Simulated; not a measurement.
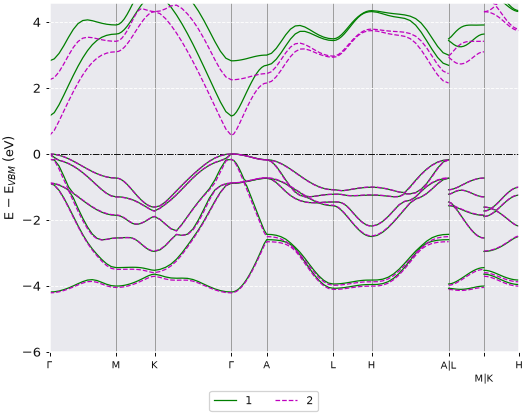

Band structures of Cd2SeS, space group P3m1, 4 atoms in the cell (a = 4.298 Å, c = 7.008 Å (hexagonal axes)), by two methods on the same cell. Each is counted from its own valence-band top.

### Which curve is which? The methods: PBEsol, r2SCAN.

1 is r2SCAN; 2 is PBEsol. r2SCAN gives a gap of 1.15 eV along the path and PBEsol gives a gap of 0.56 eV along the path.

Settings. r2SCAN: built-in PAW, no spin polarisation, no spin-orbit coupling, 7×7×4 k mesh, 500 eV cutoff, Fermi-Dirac smearing of 0.05 eV. PBEsol: built-in PAW, no spin polarisation, no spin-orbit coupling, 7×7×4 k mesh, 420 eV cutoff, Fermi-Dirac smearing of 0.05 eV.

Bands are joined in order of energy. Spin-orbit coupling is left out, which matters for Se. The PAW data sets were made with another functional. LDA, GGA and most meta-GGA functionals understate gaps. The cell comes from a database of computed structures, and whether it is the stable form of this composition wasn't checked.

Wall time of the runs with 4 atoms in the input: PBEsol band structure, 33 s on one thread of Intel Xeon at 2.3 GHz; r2SCAN band structure, 50 s on 2 threads of Arm Neoverse V1. This isn't a like-for-like benchmark. The hosts were shared, and the program was a development build.
